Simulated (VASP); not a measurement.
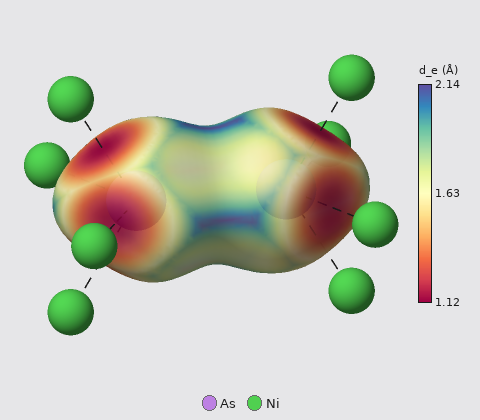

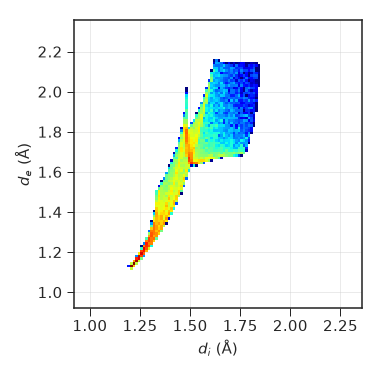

Hirshfeld surface computed for one As$_{2}$ unit (covalently bonded non-metal atoms) in CeNi2As2 in space group I4/mmm, coloured by d_e. Dashed lines lead to the closest neighbours outside. The second picture is its fingerprint plot, coloured by area on a logarithmic scale (blue little, red much).

The surface is where the fragment's share of the procrystal density (the sum of the densities of spherically averaged neutral Hartree-Fock atoms) equals one half. d_i and d_e are the distances from the surface to the nearest nucleus inside and outside. From Rb on the atoms have core potentials, so only their outer electrons count.

Source of the atomic positions: a cell listed in the Materials Project, as set up for an electronic-structure calculation.

```xyz
10
Lattice="4.0143 0.0000 0.0000 0.0000 4.0143 0.0000 0.0000 0.0000 10.0928" Properties=species:S:1:pos:R:3 pbc="T T T"
Ce    0.0000    0.0000    0.0000
As    0.0000    0.0000    3.6996
As    2.0071    2.0071    1.3468
Ni    0.0000    2.0071    2.5232
Ni    2.0071    0.0000    2.5232
Ce    2.0071    2.0071    5.0464
As    2.0071    2.0071    8.7460
As    0.0000    0.0000    6.3932
Ni    2.0071    0.0000    7.5696
Ni    0.0000    2.0071    7.5696
```

**What is the shortest distance from the fragment to an atom outside it?**

As–Ni, 2.33 Å.

**How is the surface shared among contacts (nearest atom inside ··· nearest atom outside)?**

As···Ni 67 %, As···Ce 33 %. The surface faces 12 neighbours with more than 2 % of its area each: 8 Ni + 4 Ce.

**Give the size and shape of the surface.**

It encloses about 25.7 Å³, has an area of about 47 Å² and a globularity of 0.90 (1 for a sphere).

**Where does the fingerprint reach closest to the origin?**

The smallest d_i + d_e is about 2.3 Å, which belongs to the shortest contact, As···Ni at 2.33 Å; d_e runs from 1.12 to 2.14 Å.

Cost: the PBE single point behind this (5 atoms in its input) took 19 min (wall time) on one MPI rank of Intel Xeon 6975P-C (Granite Rapids). Launch command: `mpirun -np 1 vasp_std > vasp.out`. The host was shared with other jobs, which can slow a run.
